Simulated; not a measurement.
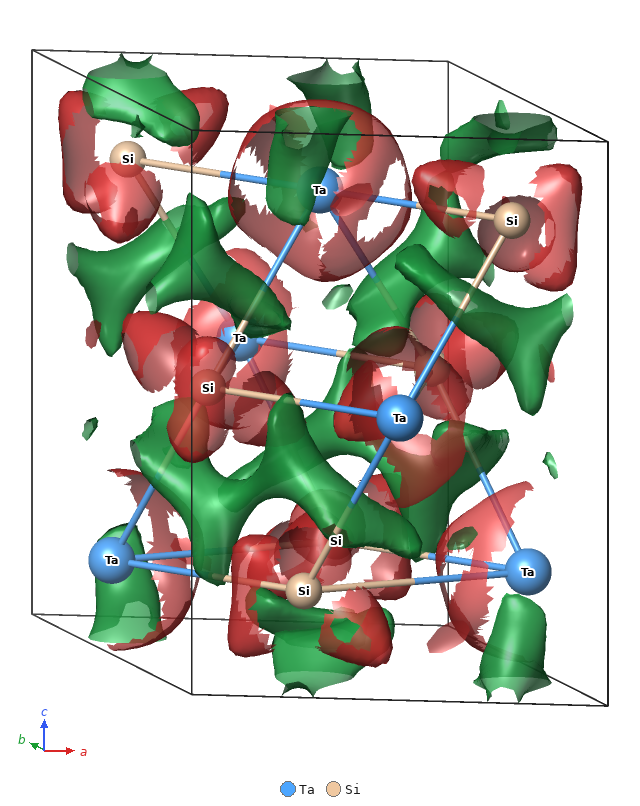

*TaSi$_{2}$. Bonding charge density, ρ(crystal) − Σ ρ(neutral atoms): green surfaces at +0.04 and red ones at −0.04 e/Å³, in the conventional cell seen slightly off an axis (the regions close to the nuclei are left out). Cores are masked to 1.0 Å (Ta) and 0.8 Å (Si).*

Space group P6_222; not relaxed (largest force 0.8 eV/Å).

All numbers below come from DFT PBEsol, scalar-relativistic, plane waves, PAW.

The plotted fields are those of the smooth pseudo-waves, so they aren't physical inside the PAW spheres.

Question: Describe the bonding charge.

Answer: Si–Si (2.59 Å): Δρ is +0.05 e/Å³ at the midpoint.
Si–Ta (2.59 Å): Δρ is +0.05 e/Å³ at the midpoint.
Ta–Ta (3.24 Å): Δρ is +0.013 e/Å³ at the midpoint.
Over the whole cell, outside the masked cores, the largest gain, 0.06 e/Å³, lies 1.2 Å from a silicon nucleus and 1.5 Å from a tantalum one, and the largest loss lies at the edge of the masked core of Si.
The rearranged charge, half the integral of |Δρ|, is about 0.19 e an atom.
Bader charges: Ta +0.78 and Si −0.39 e. Among metals such charges hang on how the charge between the atoms is shared out.

The run behind this (9 atoms in its input) took 1.9 min on 2 threads of Intel Xeon Platinum 8259CL (Skylake/Cascade Lake), with a peak memory of 0.63 GiB. The command was `dft run input.yaml --threads 2 --pin off --max-ram 4096MiB --backend cpu --events-out ev --progress --plain --runs-dir out`. The host was shared, so the time is rough. The program was a development build.
